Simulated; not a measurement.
```
W S Li
1.0
     3.12631    0.00000    0.00000
    -1.56315    2.70746    0.00000
     0.00000    0.00000   35.28411
W S Li
4 8 1
Direct
  0.66667 0.33333 0.41382
  0.66667 0.33333 0.75841
  0.33333 0.66667 0.24159
  0.33333 0.66667 0.58618
  0.66667 0.33333 0.19738
  0.66667 0.33333 0.54190
  0.33333 0.66667 0.36954
  0.33333 0.66667 0.71412
  0.66667 0.33333 0.28588
  0.66667 0.33333 0.63046
  0.33333 0.66667 0.45810
  0.33333 0.66667 0.80262
  0.33333 0.66667 0.07493
```

A point of a scan over the structure, not its minimum; PAW files of the earlier set (soft_1).

Method: DFT LDA, scalar-relativistic, plane waves, PAW.

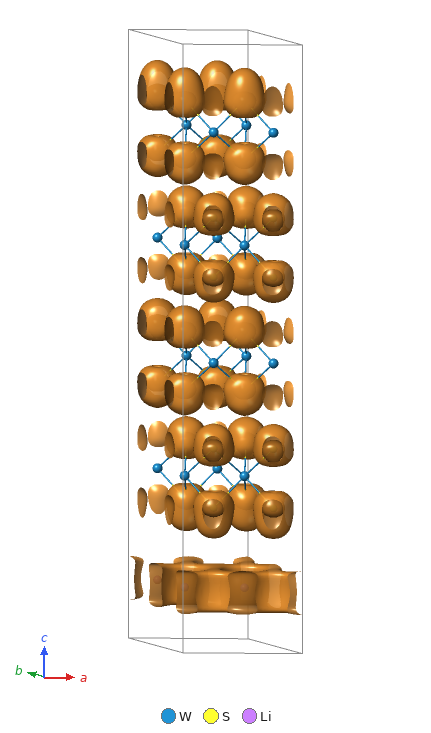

LiW4S8 (cell charge +1, with a compensating background) (cell with a defect). Isosurface of the ELF at 0.7 (orange), seen at an oblique angle. Only the valence region is drawn (cores and ρ < 0.01 e/Å³ removed). Sticks mark near contacts.

Core electrons are frozen (PAW), and the valence fields are smoothed inside the atomic spheres.

> Identify the bonds, lone pairs and shells in this picture.

The ELF exceeds this value in eight regions wrapped around S (the valence shell of each) and sheets that run through the cell in two directions, counted in one cell of 13 atoms. Counts are for one cell; the picture repeats the cell along the surface. Profiles from the grid: W–S (2.39 Å): the ELF peaks at about 0.85 in the valence shell of S, 0.8 Å from its nucleus, and is about 0.50 at the midpoint. Li–Li (3.13 Å): the ELF peaks at about 0.90 between the atoms.

> Does the calculation give a band gap?

It has no gap at the Fermi level in this calculation.

The LDA single point behind this (13 atoms in its input) needed 67 s on 4 threads of Arm Neoverse N1, with a peak memory of 0.79 GiB. The command was `dft run input.yaml --threads 4 --pin off --max-ram 8192MiB --backend cpu --events-out ev --progress --plain --runs-dir out`. The host was shared with other jobs. The program was a development build.
